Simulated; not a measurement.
# Band-structure calculation of LiF

LiF (R-3m, 2 atoms in the cell), computed with DFT, LDA, all-electron LAPW, scalar-relativistic, no spin polarisation.

The structure derives from an entry of the Crystallography Open Database. It belongs to a series of runs on one base structure; here: equal xy, yz and zx shear strains of -2 %.

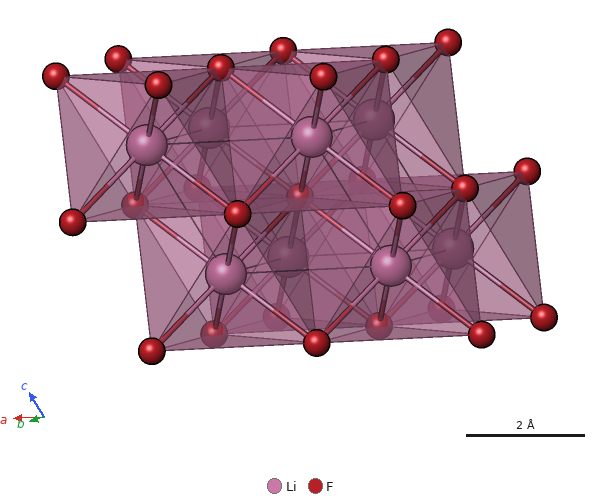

**Figure 1.** The structure (polyhedral view of the cell of the calculation, seen at an oblique angle; polyhedra are completed across the faces of the cell).

### The input
```yaml
crystal:
  lattice:
    - [-0.04028, 1.99386, 1.99386]
    - [1.99386, -0.04028, 1.99386]
    - [1.99386, 1.99386, -0.04028]
  atoms:
    - { symbol: Li, position: [0.0, 0.0, 0.0] }
    - { symbol: F, position: [0.5, 0.5, 0.5] }
kpoints:
  mp_grid: { grid: [10, 10, 10] }
  band_path:
    path:
      - [0.0, 0.0, 0.0]
      - [0.5, 0.5, 0.5]
      - [0.2551801333, 0.5, 0.7448198667]
      - [-0.2551801333, 0.2551801333, 0.5]
      - [0.0, 0.0, 0.5]
      - [0.0, 0.0, 0.0]
      - [-0.3775900666, 0.0, 0.3775900666]
      - [0.0, 0.3775900666, 0.6224099334]
      - [0.0, 0.5, 0.5]
    npoints: 5
scf:
  occupations: { method: fermi_dirac, width: 0.03 }
hamiltonian:
  xc: lda
  pseudopotentials: { kind: all_electron, lapw: { basis_error: 0.00025 } }
output:
  forces: true
  stress: true
  eigenvalues: true
```

Hardware: 1 thread of Arm Neoverse V1, 24 GiB of memory available, shared host.

Run as:
```bash
dft run input.yaml --threads 1 --pin off --max-ram 3072MiB --backend cpu --events-out ev --progress --plain --runs-dir out
```

### What the program printed
```
LAPW: plane waves up to 9.422 Å⁻¹, error target 2.5e-4 eV per atom; small_component_spin mean_spin; Li in spheres of 0.896 Å, 3 of its electrons in bands, Dirac shells []; F in spheres of 1.118 Å, 7 of its electrons in bands, Dirac shells [] (how accurate: hamiltonian.pseudopotentials.lapw.basis_error, Limitations)
Engine: dft, aarch64-unknown-linux-gnu
Pseudopotentials: kind: all_electron
Pseudopotential: Li, LAPW, valence charge 3, lapw/all_electron/scalar/gaussian/Li, Koelling and Harmon's equation, gaussian nucleus
Pseudopotential: F, LAPW, valence charge 7, lapw/all_electron/scalar/gaussian/F, Koelling and Harmon's equation, gaussian nucleus
Functional definition: SPW92
  exchange = slater_x
  correlation = pw_c
Crystal: 2 atoms, lattice volume = 16.333 Å³
Basis set: ecut = 338.23680032428445 eV, 253 PW (Γ), exchange–correlation at level 2
Bands: 9, of which v1, the nominal top of the filled ones, is band 5 counted from 1 (4 counted from 0)
Symmetry: 12 space group operations
Space group: R-3m (ITA 166), of the structure as read, at distance tolerance 2.5e-5 Å
k-points: 116 of 1000
Non-local potential: Li, projectors of the file, none
Non-local potential: F, projectors of the file, none
Initial density: superposition of atomic densities (chi_scale 0.1, normalization cell, long waves kept (reshape's long-wave potential 0.00 eV rms))
Initial wavefunctions: plane waves of lowest kinetic energy (no species holds an atomic orbital)
Functional: x = slater, c = lda
iter 1 solved again at ethr=3.60e-3 eV; its pass at ethr=1.00e-1 eV (dr2=3.60e-1 eV) is discarded
SCF iter   1: F=—  HF=-2909.614012 eV  |F-HF|=—  |Δ(HF+E_count)|=         —  Δρ=4.95e-2  dr2=3.59e-1  ethr=3.60e-3  ⟨swp⟩=2.0  Hψ=7344  notcnv=0
preconditioner: auto → none  [insulator: Δε(μ)=10.205 eV  Ē_g=23.625 eV  σ=0.030 eV  W_gap=1.00  n_scr=0 (ndim 8)  ℏωp=26.0 eV  f_vac=0.000  D(μ)=0.00/eV (n_scr^D=0)  ε∞_Penn≈2.2]
iter 2 solved again at ethr=2.06e-5 eV; its pass at ethr=3.59e-3 eV (dr2=2.06e-3 eV) is discarded
SCF iter   2: F=—  HF=-2909.218267 eV  |F-HF|=—  |Δ(HF+E_count)|=   3.96e-1  Δρ=5.03e-3  dr2=2.07e-3  ethr=2.06e-5  ⟨swp⟩=2.5  Hψ=5733  notcnv=0
SCF iter   3: F=—  HF=-2909.144581 eV  |F-HF|=—  |Δ(HF+E_count)|=   7.37e-2  Δρ=9.42e-3  dr2=1.30e-2  ethr=2.06e-5  ⟨swp⟩=3.0  Hψ=3524  notcnv=0
SCF iter   4: F=—  HF=-2909.140984 eV  |F-HF|=—  |Δ(HF+E_count)|=   3.60e-3  Δρ=6.95e-4  dr2=6.42e-5  ethr=2.06e-5  ⟨swp⟩=2.0  Hψ=3132  notcnv=0
SCF iter   5: F=—  HF=-2909.141011 eV  |F-HF|=—  |Δ(HF+E_count)|=   2.64e-5  Δρ=1.72e-4  dr2=4.20e-6  ethr=6.42e-7  ⟨swp⟩=2.0  Hψ=2668  notcnv=0
SCF iter   6: F=-2909.141010 eV  HF=-2909.141010 eV  |F-HF|=6.80e-10  |Δ(HF+E_count)|=   2.21e-7  Δρ=5.05e-6  dr2=3.29e-9  ethr=4.20e-8  ⟨swp⟩=2.0  Hψ=2668  notcnv=0
SCF 1 converged in 6 iterations: F = -2909.141010 eV  dr2 = 3.29e-9
```

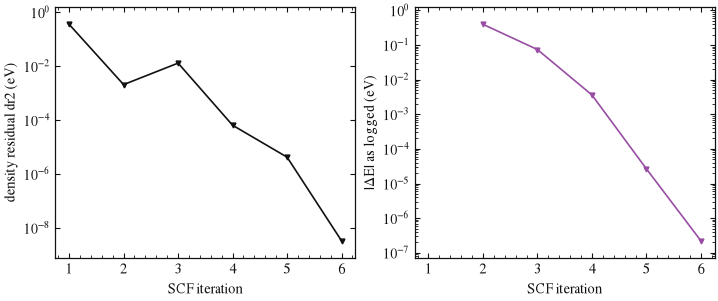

**Figure 2.** Convergence of the self-consistent field: density residual dr2 and size of the energy change against the SCF iteration. The residual comes down, with one marked jump up, by a factor of about 6, at step 3.

```
NSCF: frozen V_eff on 41 k-points
SCF converged after 6 iterations
Free energy (F): -2909.141010 eV
Harris-Foulkes:  -2909.141010 eV  (|F-HF|=6.80e-10)
Internal energy: -2909.141010 eV  (E = F + TS)
E sigma→0 (E₀):  -2909.141010 eV
Fermi energy:    4.955570 eV
--- Per-component energies (eV) ---
  E_band       = -120.055351
  E_kinetic    = 2897.436468
  E_xc         = -317.252063
  E_electrostatic = -5489.325416  (all electrons and nuclei)
  E_smearing   = -0.000000  (= −TS)
  E_closure    = 0.000000  (closes the sum)
  E_atoms      = -2898.672788  (free atoms, spherical and without spin; not in F)
  Σ components = -2909.141010   (vs F -2909.141010, Δ=0.00e0)
  Basis errors (estimates in eV, not in F): energy 7.2e-5 per atom: plane waves 6.7e-5 (3.6e-5 summed), levels above the bands 5.4e-226, relativity 2.9e-9, radial functions 5.4e-6, core shells 1.9e-8; eigenvalues (radial functions only) 1.0e-5; not estimated: angular momenta, meshes, grids; target (lapw.basis_error) 2.5e-4; muffin-tin radii Li 0.896 Å, F 1.118 Å
--- Forces (eV/Å), atoms counted from 1 ---
  atom   1  Li     0.00000000    -0.00000000    -0.00000000
  atom   2  F     -0.00000000     0.00000000    -0.00000000
  max |Σ_I F_I| component: 5.29e-30 eV/Å
--- Stress (GPa, compression-positive) ---
       -6.358325       1.166944       1.166944
        1.166944      -6.358325       1.166944
        1.166944       1.166944      -6.358325
  P = ⅓ Tr σ = -6.3583 GPa (-63.583 kbar)
--- Band table (eV; the first three rows and the last of 116) ---
  k-point 0: bands = ["-39.2629", "-19.1126", "0.4181", "0.4181", "0.5753", "9.2885", "23.8209", "23.8209", "24.0704"]
  k-point 1: bands = ["-39.2565", "-19.0747", "0.1397", "0.3986", "0.5369", "9.5744", "21.1407", "22.5900", "22.9869"]
  k-point 2: bands = ["-39.2397", "-18.9727", "-0.5555", "0.3489", "0.4696", "10.2053", "18.7382", "21.1473", "21.5165"]
  k-point 115: bands = ["-39.1887", "-18.6139", "-2.0811", "0.1546", "0.1546", "10.7445", "17.1812", "18.5214", "18.5214"]
```

### File bands.tsv
```
# k_distance	band_0	band_1	band_2	band_3	band_4	band_5	band_6	band_7	band_8
# fermi_ev = 4.955570
# lock_threshold_ev = 1e-6
# [0, 0, 0] at k_distance = 0.000000
# [0.5, 0.5, 0.5] at k_distance = 1.378463
# [0.2551801333, 0.5, 0.7448198667] at k_distance = 2.447913
# [-0.2551801333, 0.2551801333, 0.5] at k_distance = 3.585024
# [0, 0, 0.5] at k_distance = 4.699731
# [0, 0, 0] at k_distance = 6.041860
# [-0.3775900666, 0, 0.3775900666] at k_distance = 7.691293
# [0, 0.3775900666, 0.6224099334] at k_distance = 8.669373
# [0, 0.5, 0.5] at k_distance = 9.204099
# levels_relative_to = fermi_ev
# free_energy_ev = -2909.141010
# largest_residual_norms_ev = 2.337e-3 1.129e-3 1.940e-3 1.986e-3 1.795e-3 1.402e-3 2.145e-3 2.000e-3 2.928e-3
0.000000	-44.218484	-24.068200	-4.537513	-4.537513	-4.380267	4.332976	18.865365	18.865365	19.114817
0.275693	-44.211390	-24.024122	-4.685715	-4.564379	-4.564379	4.625035	16.858899	17.527368	17.527368
0.551385	-44.192854	-23.905436	-5.414136	-4.632947	-4.632947	5.254198	14.273884	15.984594	15.984594
0.827078	-44.169926	-23.751666	-6.217842	-4.714272	-4.714272	5.731864	12.764076	14.691387	14.691387
1.102770	-44.151388	-23.620991	-6.816774	-4.777421	-4.777421	5.825381	12.272630	13.853958	13.853958
1.378463	-44.144307	-23.569476	-7.036680	-4.800942	-4.800942	5.788901	12.225664	13.565808	13.565808
1.592353	-44.142896	-23.549879	-7.006200	-4.997966	-4.845213	6.093793	11.902650	13.644011	13.781444
1.806243	-44.139233	-23.498157	-6.921506	-5.480520	-4.965196	6.905786	11.318178	13.767267	14.095684
2.020133	-44.134778	-23.433666	-6.804565	-6.026710	-5.123185	8.015421	10.793319	13.642766	14.305320
2.234023	-44.131373	-23.382206	-6.697426	-6.442760	-5.258251	9.200988	10.438168	13.086092	14.412832
2.447913	-44.130513	-23.366468	-6.657885	-6.609249	-5.298089	10.010991	10.290988	12.534218	14.448519
2.675335	-44.131676	-23.377604	-6.924470	-6.318834	-5.256158	10.002580	10.131203	12.829467	14.548339
2.902757	-44.132972	-23.389933	-7.080574	-6.135762	-5.185982	9.769954	10.007639	13.371374	14.855996
3.130179	-44.132972	-23.389933	-7.080574	-6.135762	-5.185982	9.769954	10.007639	13.371374	14.855996
3.357602	-44.131676	-23.377604	-6.924470	-6.318834	-5.256158	10.002580	10.131203	12.829467	14.548339
3.585024	-44.130513	-23.366468	-6.657885	-6.609249	-5.298089	10.010991	10.290988	12.534218	14.448519
3.807965	-44.132962	-23.398123	-6.717187	-6.470934	-5.204653	9.535534	10.365615	13.006769	14.427989
4.030907	-44.138180	-23.468699	-6.836293	-6.050300	-5.024067	8.351739	10.654347	13.854681	14.350507
4.253848	-44.144372	-23.551907	-6.956539	-5.471235	-4.833820	7.165238	11.099761	14.207781	14.279943
4.476790	-44.149310	-23.617285	-7.040957	-4.946243	-4.694333	6.274134	11.565337	14.017397	14.308624
4.699731	-44.151183	-23.641874	-7.070991	-4.728765	-4.643459	5.935205	11.786505	13.908927	14.269456
4.968157	-44.157613	-23.685580	-6.859745	-4.711649	-4.621320	5.937918	11.851154	14.181723	14.541156
5.236583	-44.174447	-23.796798	-6.283776	-4.665726	-4.562117	5.771855	12.354265	14.973432	15.332113
5.505009	-44.195236	-23.928298	-5.511087	-4.606663	-4.485955	5.249763	13.782635	16.191743	16.560933
5.773434	-44.212055	-24.030242	-4.815895	-4.556962	-4.418698	4.618853	16.185159	17.634464	18.031322
6.041860	-44.218484	-24.068200	-4.537513	-4.537513	-4.380267	4.332976	18.865365	18.865365	19.114817
6.371747	-44.208969	-24.011804	-4.910457	-4.634412	-4.412174	4.762985	15.704771	16.869585	17.893421
6.701633	-44.185462	-23.861960	-5.675589	-5.010584	-4.467980	5.746555	12.933245	15.441343	16.089029
7.031520	-44.159421	-23.670678	-6.277137	-5.650141	-4.612507	6.903532	11.189888	14.702693	14.920628
7.361406	-44.141026	-23.500748	-6.416501	-6.416157	-4.873646	8.196595	10.320067	14.217050	14.621983
7.691293	-44.133171	-23.391822	-7.100638	-6.113054	-5.172636	9.717011	10.002934	13.455675	14.949341
7.886909	-44.133814	-23.405572	-6.955296	-6.215285	-5.148573	9.400307	10.185967	13.470664	14.684272
8.082525	-44.134246	-23.414938	-6.784851	-6.341847	-5.153982	9.226607	10.396508	13.313766	14.441300
8.278141	-44.134246	-23.414938	-6.784851	-6.341847	-5.153982	9.226607	10.396508	13.313766	14.441300
8.473757	-44.133814	-23.405572	-6.955296	-6.215285	-5.148573	9.400307	10.185967	13.470664	14.684272
8.669373	-44.133171	-23.391822	-7.100638	-6.113054	-5.172636	9.717011	10.002934	13.455675	14.949341
8.776319	-44.132322	-23.370473	-7.272173	-5.968140	-5.255963	9.964964	10.245253	13.149471	15.107967
8.883264	-44.131952	-23.354994	-7.410364	-5.828112	-5.325349	9.943888	10.757701	12.871897	15.258411
8.990209	-44.131855	-23.344629	-7.511621	-5.711110	-5.377427	9.933386	11.196867	12.687997	15.381844
9.097154	-44.131864	-23.338712	-7.573390	-5.633299	-5.409697	9.928911	11.470995	12.653021	15.299423
9.204099	-44.131881	-23.336792	-7.594149	-5.606001	-5.420625	9.927723	11.550727	12.682728	15.092364
```

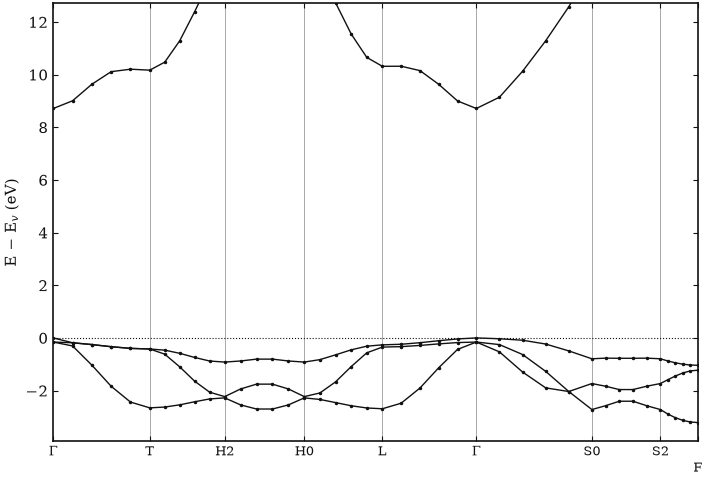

**Figure 3.** Band structure along Γ–T–H2–H0–L–Γ–S0–S2–F, with energies from the valence-band top. There is a gap of 8.71 eV on this path, direct, at Γ.

### Summary

```csv
quantity,value
outcome,converged
space group (tolerance 0.01 Å),R-3m (166)
electrons in bands,10
free energy,−2909.1410 eV
Fermi energy,4.956 eV
gap on the k-point mesh,8.71 eV
pressure,−6.36 GPa
largest force (length of the vector),under 0.001 eV/Å
wall time,11 s
peak memory,0.33 GiB
```

### Notes

The cell is under a tension of 6.4 GPa at this level, so it is not at its volume of zero pressure.
